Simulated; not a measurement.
System: IrO₂, space group P4_2/mnm (No. 136).

The cell holds 6 atoms.

Method: volume and cell lengths of one structure relaxed by several density functionals; plane waves with PAW datasets, Γ-centred k mesh. All runs: no spin polarisation.

```json
{"setting": "occupations", "value": "Gaussian"}
{"setting": "smearing width", "value": "0.1 eV"}
```

The space group named is that of the starting cell.

Describe the result: the volume by functional. The cases: PBE+D3(BJ); PBE; LDA.

LDA gives 10.272 Å³/atom, PBE+D3(BJ) 10.719 Å³/atom and PBE 10.870 Å³/atom.

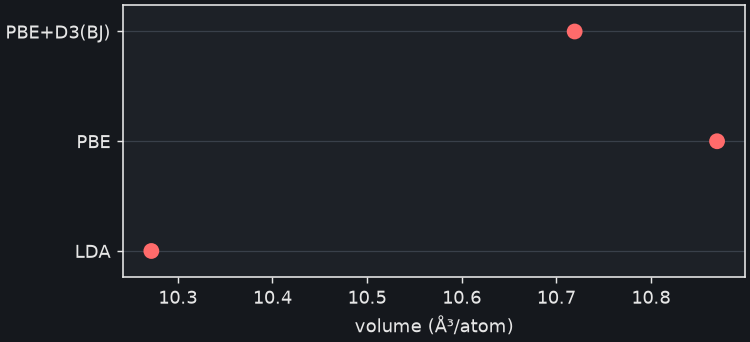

Limits of the calculation: no spin polarisation, a magnetic state may lie lower.

Timing: 3 of the runs behind this took 27 to 41 s of wall time each, on 2 to 4 threads of Intel Xeon Platinum 8259CL (Skylake/Cascade Lake) or Intel Xeon Platinum 8488C (Sapphire Rapids). Shared hosts; development build.
